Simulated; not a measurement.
Program: an electronic-structure code.

```
crystal:
  lattice:
    - [-2.01295, 2.01295, 4.778]
    - [2.01295, -2.01295, 4.778]
    - [2.01295, 2.01295, -4.778]
  atoms:
    - { symbol: Ni, position: [0.75, 0.25, 0.5], spin: 2.0 }
    - { symbol: Ni, position: [0.25, 0.75, 0.5], spin: 2.0 }
    - { symbol: Ce, position: [0.0, 0.0, 0.0], spin: 1.0 }
    - { symbol: Si, position: [0.371, 0.371, 0.0] }
    - { symbol: Si, position: [0.629, 0.629, 0.0] }
magnetization:
  spin_polarized: true
hamiltonian:
  xc: pbesol
  pseudopotentials: { kind: paw }
  hubbard:
    sites:
      - { species: Ce, l: f, u_eff: 3.9 }
      - { species: Ni, l: d, u_eff: 4.2 }
basis:
  ecutwfc: 420
kpoints:
  mp_grid: { grid: [6, 6, 8] }
scf:
  occupations: { method: fermi_dirac, width: 0.1 }
  lower_state_search: "off"
  algorithm: density_mixing
  max_iter: 70
  mixing: { algorithm: broyden, beta: 0.4, beta_mag: 0.1, spin_hold: "off" }
output:
  forces: true
  stress: true
```

Command:
```bash
dft run input.yaml --threads 2 --pin off --max-ram 5120MiB --backend cpu --events-out ev --progress --plain --runs-dir out
```

Question: How does the iteration go?

Answer: The run gave up at step 68 without converging. After 3 sharp jumps up on the way, the residual stalls around 4 × 10⁻³ from about step 59 on. The iteration limit of 70 includes iterations that the program keeps back for a closing SCF.

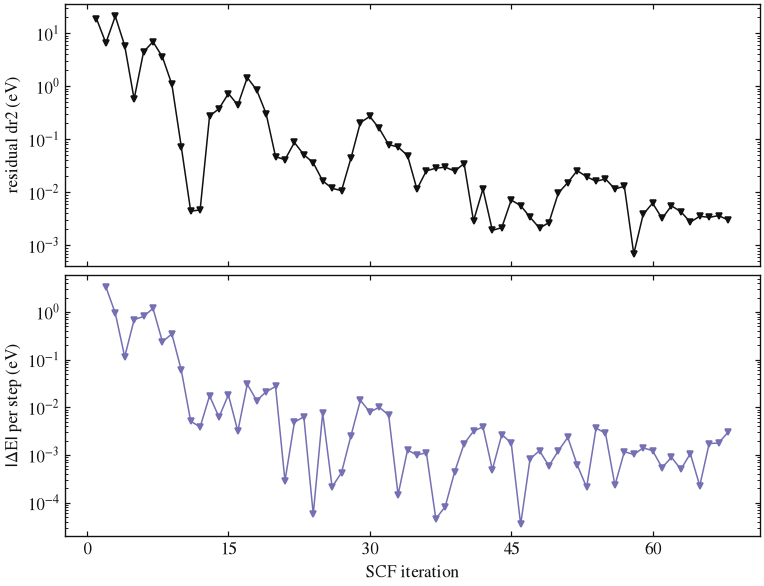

SCF iterations of a calculation: density residual dr2, step-to-step change of the Harris–Foulkes energy. dr2 is the charge part; the magnetisation has a residual of its own.

The run behind this (5 atoms in its input) lasted 55 s of wall time on 2 threads of Intel Xeon 6975P-C (Granite Rapids), with a peak memory of 0.79 GiB. The host was shared, so the time is rough. The program was a development build.
